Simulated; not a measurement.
# CdS: what the fields show

The calculation's input:

```
crystal:
  lattice:
    - [4.0811063841, 0.0, 0.0]
    - [-2.040553192, 3.5343418042, 0.0]
    - [0.0, 0.0, 9.5815343197]
  atoms:
    - { symbol: Cd, position: [0.4641678299, 0.4641678299, 0.0] }
    - { symbol: Cd, position: [0.0, 0.5358321701, 0.6666666667] }
    - { symbol: Cd, position: [0.5358321701, 0.0, 0.3333333333] }
    - { symbol: S, position: [0.483408043, 0.483408043, 0.5] }
    - { symbol: S, position: [0.0, 0.516591957, 0.1666666667] }
    - { symbol: S, position: [0.516591957, 0.0, 0.8333333333] }
basis:
  ecutwfc: 420
kpoints:
  mp_grid: { grid: [12, 12, 4] }
hamiltonian:
  xc: pbe
scf:
  occupations: { method: gaussian, width: 0.02 }
output:
  forces: true
  stress: true
  eigenvalues: true
  write_density: true
  write_potential: true
  elf: true
  volumetric_format: npy
relax:
  adjacent_minimum: "off"
  f_tol: 0.01
  max_steps: 60
  cell: { stress_tol: 0.1 }
```

Launched as:

```sh
dft run input.yaml --threads 1 --pin off --max-ram 2560MiB --backend cpu --events-out ev --progress --plain --runs-dir out
```

Below, planes, directions and counts refer to the conventional cell (a = 4.08 Å, b = 4.08 Å, c = 9.58 Å, α = 90.00°, β = 90.00°, γ = 120.00°).

The fields are those of the relaxed geometry.

Space group P3₁21; a cell that goes back to a database of computed crystals (as listed there, or changed since), not necessarily the ambient phase.

The calculation used DFT PBE, scalar-relativistic, plane waves, PAW.

In a PAW calculation such maps are meaningful between the atoms, not at the nuclei.

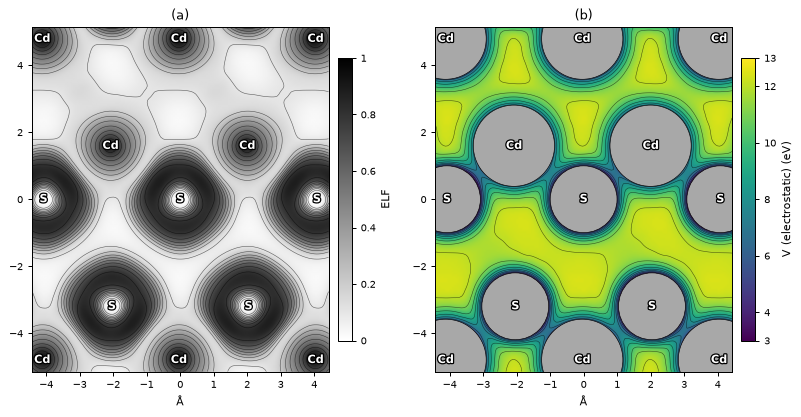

Figure 1. (a) ELF; (b) electrostatic potential energy of an electron on the (100) plane of the conventional cell. Grey discs cover the atomic cores in the potential map.

What do the fields say about this system?

- Atoms in the plane: Cd and S.
- Cd–S (2.57 Å): the ELF peaks at about 0.90 in the valence shell of S, 0.8 Å from its nucleus, and is about 0.35 at the midpoint.
- Cd–S (2.63 Å): the ELF peaks at about 0.90 in the valence shell of S, 0.8 Å from its nucleus, and drops to about 0.15 between the two atoms.
- The features right at Cd lie inside the PAW spheres, where the map follows smoothed inner orbitals and isn't to be read closely.
- Outside the cores the potential energy rises away from the atoms and is highest about 2.2 Å from the nearest atoms; its zero is arbitrary.

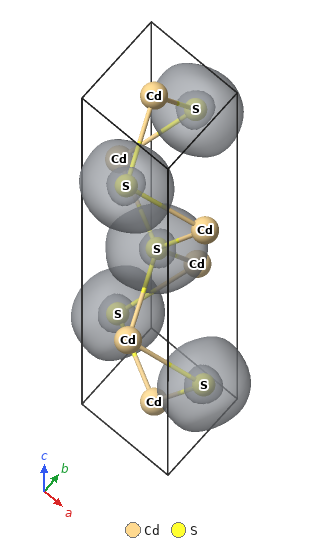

Figure 2. Isosurface of the electron localisation function at 0.65 (grey), seen at an oblique angle. Only the valence region is drawn (cores and ρ < 0.01 e/Å³ removed). Sticks mark near contacts.

Where are the electrons localised?

The ELF exceeds this value in three regions wrapped around S (the valence shell of each), counted in one cell of 6 atoms. Any copies at cell faces, edges or corners count once.

Does the calculation give a band gap?

It is gapped, with a Kohn–Sham gap of 0.54 eV on the k-point mesh (the band edges may lie off the mesh, which would make the gap smaller).

Cost: the PBE cell relaxation behind this (6 atoms in its input) needed 94 s on one thread of Intel Xeon Platinum 8375C (Ice Lake), with a peak memory of 0.64 GiB. The host was shared, so the time is rough. The program was a development build.
